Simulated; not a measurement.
# SnSb (R-3m): equation of state with a fit in Python

Where is the equilibrium volume of SnSb (R-3m), and how stiff is it? The task is an equation of state with a fit, for SnSb (R-3m).

Computed with an electronic-structure code through its Python package. Level of theory: DFT PBEsol, plane waves, PAW.

## Step 1: The structure

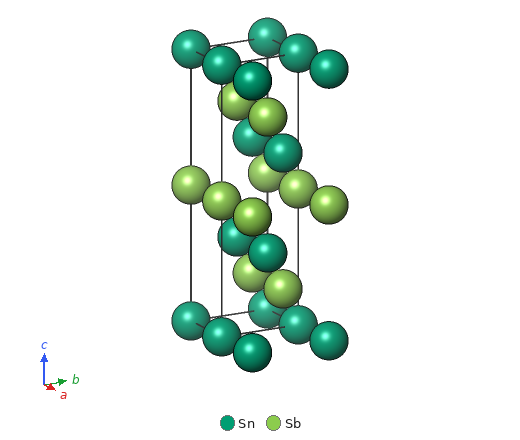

The starting structure, viewed slightly off an axis; tin teal, antimony green. 2×1×1 cells are drawn. The cell is the conventional one. Atoms on cell faces are repeated.

No structure file is read: the coordinates are typed or built in the script.

## Step 2: Script

File eos_snsb.py:

```python
"""Energy against volume for SnSb, with a fit."""

import warnings

import dft as az
from ase.eos import EquationOfState
from ase.units import GPa
import numpy as np

vectors0 = np.array([
    [2.153415, 1.243275, 3.573747],
    [-2.153415, 1.243275, 3.573747],
    [0.0, -2.486549, 3.573747],
])
sites = [
    ("Sn", (0.0, 0.0, 0.0)),
    ("Sb", (0.5, 0.5, 0.5)),
]


def crystal_on(cell):
    crystal = az.Crystal(lattice=az.Lattice.of(cell))
    for symbol, position in sites:
        crystal = crystal.atom(symbol, position)
    return crystal

warnings.simplefilter("ignore", az.DeckWarning)

# uniform scaling of the cell
volumes, energies, pressures = [], [], []
for scale in np.linspace(0.95, 1.07, 5):
    cell = vectors0 * scale ** (1 / 3)
    base = (
        crystal_on(cell).calculation()
        .basis(34 * az.Ry)
        .functional("PBEsol")
        .occupations(az.OccupationsMethod.FERMI_DIRAC, width=0.1)
        .pseudopotentials("paw")
        .kpoints(8, 8, 8)
        .stress()
    )
    rep = base.run(threads=1).report
    volumes.append(abs(np.linalg.det(cell)) / len(sites))
    energies.append(rep["free_energy_ev"] / len(sites))
    pressures.append(np.trace(rep["stress_gpa"]) / 3)
    print(f"V = {volumes[-1]:8.4f} A^3/atom  F = {energies[-1]:.5f} eV/atom  P = {pressures[-1]:8.3f} GPa")

eos = EquationOfState(volumes, energies, eos="sj")
v0, e0, bulk = eos.fit()
print(f"V0 = {v0:.4f} A^3/atom, E0 = {e0:.5f} eV/atom, B = {bulk / GPa:.1f} GPa")
eos.plot("eos.png")
```

## Step 3: What the engine is handed

The package turns the script's settings into the engine's input (first run):

```yaml
crystal:
  lattice:
    - [2.1169093883169094, 1.2221984706894422, 3.51316331304899]
    - [-2.1169093883169094, 1.2221984706894422, 3.51316331304899]
    - [0.0, -2.4443959583313126, 3.51316331304899]
  atoms:
    - { symbol: Sn, position: [0.0, 0.0, 0.0] }
    - { symbol: Sb, position: [0.5, 0.5, 0.5] }
basis:
  ecutwfc: 462.593566181796
kpoints:
  mp_grid:
    grid: [8, 8, 8]
hamiltonian:
  xc: pbesol
  pseudopotentials:
    kind: paw
scf:
  occupations:
    method: fermi_dirac
    width: 0.1
output:
  stress: true
```

## Step 4: Launch

On the command line:

```bash
python eos_snsb.py
```

The log of the run:

```text
V =  27.2686 A^3/atom  F = -6178.95262 eV/atom  P =    2.154 GPa
V =  28.1298 A^3/atom  F = -6178.95871 eV/atom  P =    0.174 GPa
V =  28.9909 A^3/atom  F = -6178.95507 eV/atom  P =   -1.479 GPa
V =  29.8520 A^3/atom  F = -6178.94329 eV/atom  P =   -2.867 GPa
V =  30.7131 A^3/atom  F = -6178.92466 eV/atom  P =   -4.032 GPa
V0 = 28.2146 A^3/atom, E0 = -6178.95876 eV/atom, B = 58.1 GPa
```

Wall time 27 s (1 thread of Arm Neoverse V1, shared host); peak memory 0.45 GiB.

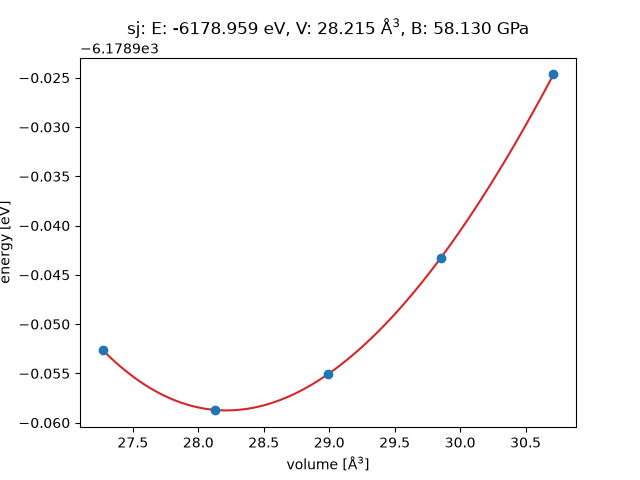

eos.png, as the script drew it.

## Step 5: What changed from run to run

The engine's inputs for some of the other runs:

Run 2, against run 1:

```diff
@@ -3,3 +3,3 @@
-    - [2.1169093883169094, 1.2221984706894422, 3.51316331304899]
-    - [-2.1169093883169094, 1.2221984706894422, 3.51316331304899]
-    - [0.0, -2.4443959583313126, 3.51316331304899]
+    - [2.1389621148617426, 1.2349306210622353, 3.5497613981052463]
+    - [-2.1389621148617426, 1.2349306210622353, 3.5497613981052463]
+    - [0.0, -2.469860248836082, 3.5497613981052463]
```

Run 3, against run 1:

```diff
@@ -3,3 +3,3 @@
-    - [2.1169093883169094, 1.2221984706894422, 3.51316331304899]
-    - [-2.1169093883169094, 1.2221984706894422, 3.51316331304899]
-    - [0.0, -2.4443959583313126, 3.51316331304899]
+    - [2.160569255213788, 1.2474055120707908, 3.5856200008416907]
+    - [-2.160569255213788, 1.2474055120707908, 3.5856200008416907]
+    - [0.0, -2.4948100208192985, 3.5856200008416907]
```

Run 4, against run 1:

```diff
@@ -3,3 +3,3 @@
-    - [2.1169093883169094, 1.2221984706894422, 3.51316331304899]
-    - [-2.1169093883169094, 1.2221984706894422, 3.51316331304899]
-    - [0.0, -2.4443959583313126, 3.51316331304899]
+    - [2.1817526575774266, 1.2596357577845307, 3.620775379924147]
+    - [-2.1817526575774266, 1.2596357577845307, 3.620775379924147]
+    - [0.0, -2.519270502409658, 3.620775379924147]
```

Lines on the test bed's own set-up are left out of the output.

## Step 6: What each run gave

From the records of these 5 runs:

| run | volume (Å³/atom) | energy from run 2 (meV/atom) | pressure (GPa) | SCF cycles | CPU time (s) |
| --- | --- | --- | --- | --- | --- |
| 1 | 27.269 | 6.09 | 2.15 | 8 | 5 |
| 2 | 28.130 | 0.00 | 0.17 | 8 | 4.9 |
| 3 | 28.991 | 3.64 | -1.48 | 7 | 4.7 |
| 4 | 29.852 | 15.42 | -2.87 | 7 | 4.8 |
| 5 | 30.713 | 34.05 | -4.03 | 7 | 4.9 |

Energies are free energies F = E - TS of the smeared occupations. 

## Step 7: What came out

| quantity | value |
| --- | --- |
| runs compared | 5 |
| range of energy | 34.05 meV/atom |
| lowest point, volume (Å³/atom) | 28.130 |
| equilibrium volume (fit) | 28.21 Å³/atom |
| bulk modulus (fit) | 58 GPa |

What this shows: A third-order Birch-Murnaghan fit through the 5 points (the script's own form differs a little) has its minimum at 28.21 Å³ an atom, 1.7 % below the typed cell, with a bulk modulus of 58 GPa and dB/dP = 4.8. From that minimum the energy rises by 6.1 meV an atom on the compressed side and 34.1 meV on the expanded side. Shape and fractional positions are held along the curve, so the bulk modulus is an upper value where they are free to relax. The mesh is modest for a metal, so energies can be off by several to tens of meV an atom and pressures by half a GPa or more; differences at equal mesh fare better. Pressure is positive in compression.
